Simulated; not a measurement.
# Run report: WSe$_{2}$, single-point calculation (part 1 of 2)

System: WSe$_{2}$ (P6₃/mmc, 42 atoms in the cell).
Method: DFT PBE+D3(BJ), scalar-relativistic, plane waves, PAW, no spin polarisation.

The structure derives from a Materials Project entry. It belongs to a series of runs on one base structure; here: the perfect crystal in a cell of 42 atoms.

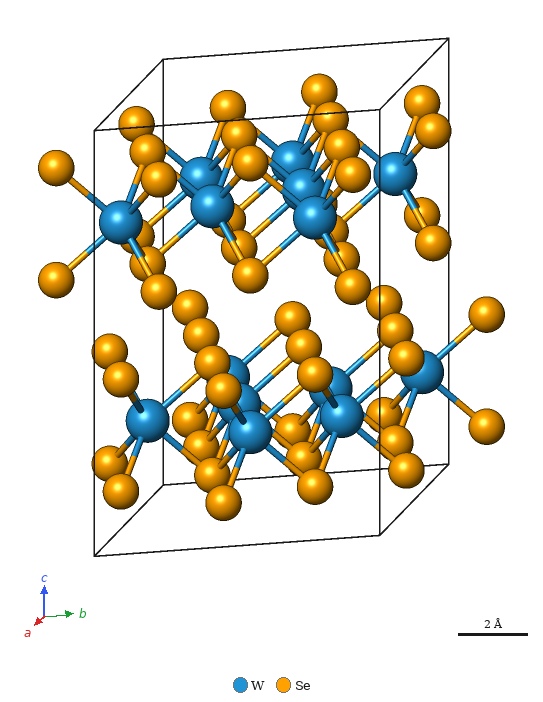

**Figure 1.** The structure (ball-and-stick view of the cell of the calculation, seen slightly off an axis; bonded neighbours outside the cell are drawn too). An atom can appear more than once, as a periodic image. Near neighbours in the periodic cell (some may lie outside the picture): W has 6 Se at 2.53 Å; Se has 3 W at 2.53 Å.

**Key numbers**

| quantity | value |
| --- | --- |
| outcome | converged |
| space group (tolerance 0.01 Å) | P6₃/mmc (194) |
| electrons treated | 644 |
| free energy | −298564.0428 eV |
| Fermi energy | 13.927 eV |
| gap on the k-point mesh | 1.17 eV |
| pressure | 0.01 GPa |
| largest force (length of the vector) | 0.006 eV/Å |
| hardware | 4 threads of Intel Xeon (Granite Rapids), 32 GiB of memory available, shared host |
| wall time | 11 s (CPU time 42 s) |
| peak memory | 5.2 GiB |

**Remarks**

Spin–orbit coupling is left out, which matters for W.

**Input file**
```yaml
crystal:
  lattice:
    - [1.639520277, -8.5191972597, 0.0]
    - [6.5580811083, 5.6794648397, 0.0]
    - [0.0, 0.0, 12.7928245273]
  atoms:
    - { symbol: W, position: [0.9047619048, 0.5238095238, 0.2500158825] }
    - { symbol: W, position: [0.4761904762, 0.380952381, 0.2500158825] }
    - { symbol: W, position: [0.0476190476, 0.2380952381, 0.2500158825] }
    - { symbol: W, position: [0.7619047619, 0.8095238095, 0.2500158825] }
    - { symbol: W, position: [0.3333333333, 0.6666666667, 0.2500158825] }
    - { symbol: W, position: [0.619047619, 0.0952380952, 0.2500158825] }
    - { symbol: W, position: [0.1904761905, 0.9523809524, 0.2500158825] }
    - { symbol: W, position: [0.6666666667, 0.3333333333, 0.7499841175] }
    - { symbol: W, position: [0.2380952381, 0.1904761905, 0.7499841175] }
    - { symbol: W, position: [0.8095238095, 0.0476190476, 0.7499841175] }
    - { symbol: W, position: [0.5238095238, 0.619047619, 0.7499841175] }
    - { symbol: W, position: [0.0952380952, 0.4761904762, 0.7499841175] }
    - { symbol: W, position: [0.380952381, 0.9047619048, 0.7499841175] }
    - { symbol: W, position: [0.9523809524, 0.7619047619, 0.7499841175] }
    - { symbol: Se, position: [0.6666666667, 0.3333333333, 0.3816757888] }
    - { symbol: Se, position: [0.2380952381, 0.1904761905, 0.3816757888] }
    - { symbol: Se, position: [0.8095238095, 0.0476190476, 0.3816757888] }
    - { symbol: Se, position: [0.5238095238, 0.619047619, 0.3816757888] }
    - { symbol: Se, position: [0.0952380952, 0.4761904762, 0.3816757888] }
    - { symbol: Se, position: [0.380952381, 0.9047619048, 0.3816757888] }
    - { symbol: Se, position: [0.9523809524, 0.7619047619, 0.3816757888] }
    - { symbol: Se, position: [0.9047619048, 0.5238095238, 0.8816435852] }
    - { symbol: Se, position: [0.4761904762, 0.380952381, 0.8816435852] }
    - { symbol: Se, position: [0.0476190476, 0.2380952381, 0.8816435852] }
    - { symbol: Se, position: [0.7619047619, 0.8095238095, 0.8816435852] }
    - { symbol: Se, position: [0.3333333333, 0.6666666667, 0.8816435852] }
    - { symbol: Se, position: [0.619047619, 0.0952380952, 0.8816435852] }
    - { symbol: Se, position: [0.1904761905, 0.9523809524, 0.8816435852] }
    - { symbol: Se, position: [0.6666666667, 0.3333333333, 0.1183564148] }
    - { symbol: Se, position: [0.2380952381, 0.1904761905, 0.1183564148] }
    - { symbol: Se, position: [0.8095238095, 0.0476190476, 0.1183564148] }
    - { symbol: Se, position: [0.5238095238, 0.619047619, 0.1183564148] }
    - { symbol: Se, position: [0.0952380952, 0.4761904762, 0.1183564148] }
    - { symbol: Se, position: [0.380952381, 0.9047619048, 0.1183564148] }
    - { symbol: Se, position: [0.9523809524, 0.7619047619, 0.1183564148] }
    - { symbol: Se, position: [0.9047619048, 0.5238095238, 0.6183242112] }
    - { symbol: Se, position: [0.4761904762, 0.380952381, 0.6183242112] }
    - { symbol: Se, position: [0.0476190476, 0.2380952381, 0.6183242112] }
    - { symbol: Se, position: [0.7619047619, 0.8095238095, 0.6183242112] }
    - { symbol: Se, position: [0.3333333333, 0.6666666667, 0.6183242112] }
    - { symbol: Se, position: [0.619047619, 0.0952380952, 0.6183242112] }
    - { symbol: Se, position: [0.1904761905, 0.9523809524, 0.6183242112] }
basis:
  ecutwfc: 420
  xc_grid: 2
kpoints:
  mp_grid: { grid: [2, 2, 2], shift: [0.0, 0.0, 0.0] }
hamiltonian:
  xc: pbe
  dispersion: d3bj
scf:
  occupations: { method: gaussian, width: 0.01 }
output:
  forces: true
  stress: true
  eigenvalues: true
```

Run as:
```bash
dft run input.yaml --threads 4 --pin off --max-ram 10240MiB --backend cpu --events-out ev --progress --plain --runs-dir out
```

**The program's output**
```
Engine: dft, x86_64-unknown-linux-gnu
Pseudopotentials: kind: paw
Pseudopotential: W, paw, valence charge 14, recommended cutoff 420 eV (normal), W.paw
Pseudopotential: Se, paw, valence charge 16, recommended cutoff 420 eV (normal), Se.paw
Functional definition: PBE
  parameter kappa = 0.804
  parameter beta = 0.06672455060314922
  exchange = pbe_x(kappa = kappa, mu = beta*pi^2/3)
  correlation = pbe_c(beta = beta)
Crystal: 42 atoms, lattice volume = 833.851 Å³
Basis set: ecut = 420 eV, 16321 PW (Γ), exchange–correlation on 120×120×180 points (8 copies of the dense FFT grid, shifted against one another)
Bands: 387, of which v1, the nominal top of the filled ones, is band 322 counted from 1 (321 counted from 0)
Symmetry: 42 space group operations
Space group: P-3m1 (ITA 164), of the structure as read, at distance tolerance 9.4e-5 Å
k-points: 4 of 8
Non-local potential: W, projectors of the file, l = 0: 3, l = 1: 2, l = 2: 2, l = 3: 1
Non-local potential: Se, projectors of the file, l = 0: 2, l = 1: 2, l = 2: 3, l = 3: 1
PAW form: soft (Blöchl's): semilocal exchange-correlation on the pseudo side does not see the compensation charge
PAW one-centre angular grid: W, 590 points (default); XC on 64 Gauss nodes
PAW one-centre angular grid: Se, 590 points (default); XC on 64 Gauss nodes
Initial density: superposition of atomic densities (neutral atoms: chi_scale 0, normalization atom), corrected by the library's trained network
Initial wavefunctions: pseudopotential atomic-orbital guess
Functional: x = pbe(κ = 0.804, μ = 0.2195149727645171), c = pbe(β = 0.06672455060314922)
SCF iter   1: F=—  HF=-298563.958071 eV  |F-HF|=—  |Δ(HF+E_count)|=         —  Δρ=4.42e-3  dr2=5.79e-2  ethr=1.77e-3  ⟨swp⟩=6.0  Hψ=6168  notcnv=0  defer=52
preconditioner: auto → Resta (q_TF=auto, 2.613 Å⁻¹)  ε∞=6.4  [insulator: Δε(μ)=1.172 eV  Ē_g=8.767 eV  σ=0.010 eV  W_gap=1.00  n_scr=262 (ndim 8)  ℏωp=20.4 eV  f_vac=0.034  D(μ)=0.00/eV (n_scr^D=0)  ε∞_Penn≈6.4]
SCF iter   2: F=—  HF=-298564.012821 eV  |F-HF|=—  |Δ(HF+E_count)|=   5.48e-2  Δρ=2.55e-3  dr2=1.34e-2  ethr=9.00e-6  ⟨swp⟩=2.0  Hψ=2344  notcnv=0  defer=226
SCF iter   3: F=—  HF=-298564.040695 eV  |F-HF|=—  |Δ(HF+E_count)|=   2.79e-2  Δρ=7.54e-4  dr2=4.95e-3  ethr=2.08e-6  ⟨swp⟩=2.0  Hψ=1860  notcnv=0  defer=170
automatic band count: iteration 3 solves 373 bands in place of 387: the levels show a gap, and the empty bands left out lie too high to hold charge; the band table lists the bands solved (type scf.n_extra_bands for more)
SCF iter   4: F=—  HF=-298564.042196 eV  |F-HF|=—  |Δ(HF+E_count)|=   1.50e-3  Δρ=7.39e-5  dr2=2.33e-5  ethr=7.68e-7  ⟨swp⟩=2.0  Hψ=1774  notcnv=0  defer=170
SCF iter   5: F=—  HF=-298564.042820 eV  |F-HF|=—  |Δ(HF+E_count)|=   6.24e-4  Δρ=2.97e-5  dr2=5.25e-6  ethr=3.62e-9  ⟨swp⟩=2.0  Hψ=2554  notcnv=0  defer=170
SCF iter   6: F=—  HF=-298564.042827 eV  |F-HF|=—  |Δ(HF+E_count)|=   7.20e-6  Δρ=1.04e-5  dr2=9.86e-7  ethr=8.15e-10  ⟨swp⟩=2.0  Hψ=2554  notcnv=0  defer=170
SCF iter   7: F=-298564.042829 eV  HF=-298564.042828 eV  |F-HF|=6.27e-8  |Δ(HF+E_count)|=   1.37e-6  Δρ=2.21e-6  dr2=5.65e-8  ethr=1.55e-11  ⟨swp⟩=8.0  Hψ=6807  notcnv=0
SCF 1 converged in 7 iterations: F = -298564.042829 eV  dr2 = 5.65e-8
  greatest PAW one-centre occupation: 1.000 electrons in one spin orbital (limit 2), on the Se atom at site 41 (counted from 0), in its partial waves of l = 2
```

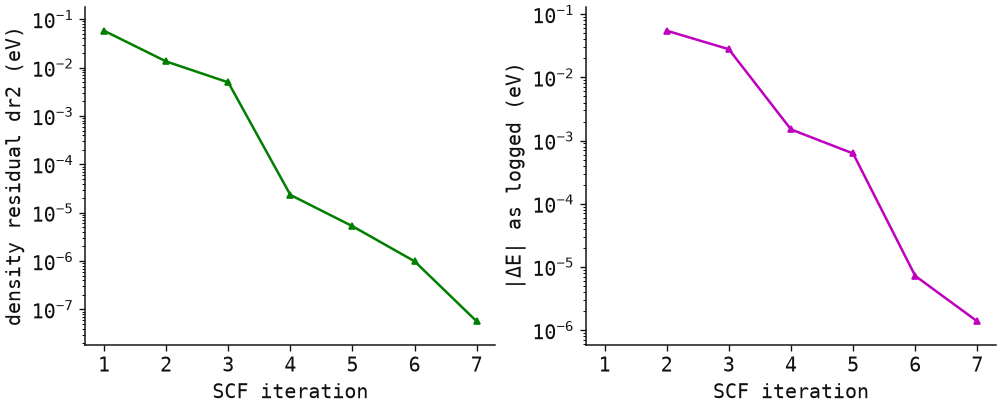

**Figure 2.** Convergence of the self-consistent field: density residual dr2 and size of the energy change against the SCF iteration. The residual falls at every step.

```
SCF converged after 7 iterations
Free energy (F): -298564.042829 eV
Harris-Foulkes:  -298564.042828 eV  (|F-HF|=6.27e-8)
Internal energy: -298564.042829 eV  (E = F + TS)
E sigma→0 (E₀):  -298564.042829 eV
Fermi energy:    13.926756 eV
--- Per-component energies (eV) ---
  E_band       = -11546.871257
  E_kinetic    = 9659.551614
  E_local      = -77589.533837  (includes V_loc(G=0)·N_el)
  E_nonlocal   = -16657.992693
  E_hartree    = 37395.930314
  E_xc         = -6674.612706
  E_vxc        = -6119.488279  (∫ρ·V_xc dr)
  E_paw        = -173397.770148  (= ΣΔE_a)
  E_vpaw       = 4368.718472  (= ΣTr[D̂ρ^β])
  E_aug_tail   = -0.017559  (compensation charges beyond the density's cutoff)
  E_ewald      = -71279.629769
  E_disp       = -19.968045  (pairwise vdW)
  E_smearing   = -0.000000  (= −TS)
  E_closure    = 0.000000  (closes the sum)
  Σ components = -298564.042829   (vs F -298564.042829, Δ=0.00e0)
--- Forces (eV/Å), atoms counted from 1 ---
  atom   1  W      0.00000000    -0.00000000    -0.00002993
  atom   2  W      0.00000000    -0.00000000    -0.00002993
  atom   3  W     -0.00000000    -0.00000000    -0.00002993
  atom   4  W      0.00000000    -0.00000000    -0.00002993
  atom   5  W      0.00000000    -0.00000000    -0.00002993
  atom   6  W      0.00000000    -0.00000000    -0.00002993
  atom   7  W      0.00000000    -0.00000000    -0.00002993
  atom   8  W      0.00000000     0.00000000     0.00002993
  atom   9  W      0.00000000     0.00000000     0.00002993
  atom  10  W      0.00000000     0.00000000     0.00002993
  atom  11  W      0.00000000     0.00000000     0.00002993
  atom  12  W      0.00000000     0.00000000     0.00002993
  atom  13  W     -0.00000000     0.00000000     0.00002993
  atom  14  W      0.00000000     0.00000000     0.00002993
  atom  15  Se     0.00000000    -0.00000000     0.00516935
  atom  16  Se    -0.00000000     0.00000000     0.00516935
  atom  17  Se     0.00000000     0.00000000     0.00516935
  atom  18  Se     0.00000000    -0.00000000     0.00516935
  atom  19  Se     0.00000000     0.00000000     0.00516935
  atom  20  Se     0.00000000    -0.00000000     0.00516935
  atom  21  Se    -0.00000000     0.00000000     0.00516935
  atom  22  Se     0.00000000    -0.00000000     0.00566087
  atom  23  Se     0.00000000     0.00000000     0.00566087
  atom  24  Se     0.00000000    -0.00000000     0.00566087
  atom  25  Se    -0.00000000    -0.00000000     0.00566087
  atom  26  Se     0.00000000     0.00000000     0.00566087
  atom  27  Se     0.00000000    -0.00000000     0.00566087
  atom  28  Se     0.00000000    -0.00000000     0.00566087
  atom  29  Se    -0.00000000    -0.00000000    -0.00566087
  atom  30  Se     0.00000000     0.00000000    -0.00566087
  atom  31  Se    -0.00000000    -0.00000000    -0.00566087
  atom  32  Se    -0.00000000    -0.00000000    -0.00566087
  atom  33  Se     0.00000000     0.00000000    -0.00566087
  atom  34  Se    -0.00000000     0.00000000    -0.00566087
  atom  35  Se     0.00000000     0.00000000    -0.00566087
  atom  36  Se     0.00000000    -0.00000000    -0.00516935
  atom  37  Se     0.00000000     0.00000000    -0.00516935
  atom  38  Se     0.00000000     0.00000000    -0.00516935
  atom  39  Se    -0.00000000    -0.00000000    -0.00516935
  atom  40  Se     0.00000000     0.00000000    -0.00516935
  atom  41  Se     0.00000000     0.00000000    -0.00516935
  atom  42  Se    -0.00000000     0.00000000    -0.00516935
  max |Σ_I F_I| component: 2.21e-17 eV/Å
--- Stress (GPa, compression-positive) ---
        0.027695       0.000000      -0.000000
       -0.000000       0.027695       0.000000
       -0.000000       0.000000      -0.027677
  P = ⅓ Tr σ = 0.0092 GPa (0.092 kbar)
--- Band table (eV) ---
```
